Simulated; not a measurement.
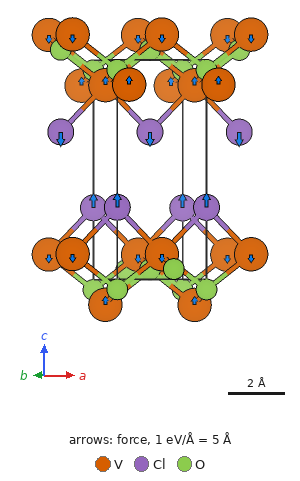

Starting geometry of solid VClO (set up in Pmmn) with the computed forces as blue arrows. Style: ball-and-stick. Shown: the cell of the calculation, reduced to other axes, from a free direction. Lengths and directions refer to the drawn axes.

The start goes back to a measured structure.

Computed with an electronic-structure code, DFT, PAW plane waves, r2SCAN.

Input
```yaml
crystal:
  lattice:
    - [3.77783944, 0.0, 0.0]
    - [0.0, 3.2981138, 0.0]
    - [0.0, 0.0, 7.90547883]
  atoms:
    - { symbol: V, position: [0.0, 0.5, 0.1148] }
    - { symbol: V, position: [0.5, 0.0, 0.8852] }
    - { symbol: Cl, position: [0.0, 0.0, 0.3279] }
    - { symbol: Cl, position: [0.5, 0.5, 0.6721] }
    - { symbol: O, position: [0.0, 0.0, 0.9542] }
    - { symbol: O, position: [0.5, 0.5, 0.0458] }
kpoints:
  mp_grid: { grid: [6, 6, 3], shift: [0, 0, 0] }
magnetization:
  spin_polarized: true
scf:
  occupations: { method: fermi_dirac }
  lower_state_search: "off"
hamiltonian:
  pseudopotentials: { kind: paw }
  xc: r2scan
basis:
  ecutwfc: 500
  fft_grid_basis: typed
relax:
  max_steps: 60
  cell: { p_target: 0.0 }
  f_tol: 0.03
output:
  forces: true
  stress: true
  eigenvalues: true
  bader: true
  populations: true
  elf: true
  write_potential: true
  volumetric_format: npy
  dos:
    e_range: [-12, 8]
    de: 0.05
    projected: { site_lists: { Cl: [Cl], O: [O], V: [V] } }
  write_density: true
checkpoint:
  read: saved_state
```

Command:
```bash
dft run input.yaml --threads 2 --pin off --max-ram 4096MiB --backend cpu --events-out ev --progress --plain --runs-dir out
```

Q: Is this structure relaxed? If not, where do the atoms go?

A: It isn't relaxed: the largest force vector, on Cl atoms, is 0.11 eV/Å. Measured relative to the changing cell, the final displacements run against the starting forces (cosine between the two patterns −0.63). The largest moves relative to the cell, 0.073 Å, are those of Cl3 and Cl4. Cl4 goes along +c. By element the largest moves are Cl 0.073 Å, O 0.033 Å, V 0.018 Å. The volume changes by +3.7 %, with a 3.298 → 3.332 Å (+1.0 %), b 3.778 → 3.743 Å (−0.9 %), c 7.905 → 8.193 Å (+3.6 %). Among the contacts that change: V1–Cl3 2.357 → 2.373 Å, V1–O5 2.081 → 2.092 Å, V1–O6 1.966 → 1.960 Å. Bond angles that change, for instance: O6–V1–O6 147.8° → 145.5°, V2–O5–V2 147.8° → 145.5°. The space group stays Pmmn (No. 59). Over 5 accepted moves (7 points after the start) the energy falls by 2.8 meV per atom. Largest force component: 0.11 eV/Å at the start, 0.0012 eV/Å at the end. Pressure: 1.03 GPa at the start and 0.00 GPa at the end. The line search rejected the trial step at point 4 of the run, counted from 0. At 1 point the geometry stayed and the basis and grid were re-selected for the new cell (energy shift of 0.2 meV per atom at most each time). Cost: 5.8 min on 2 threads of Arm Neoverse N1 (shared host), peak memory 0.72 GiB.
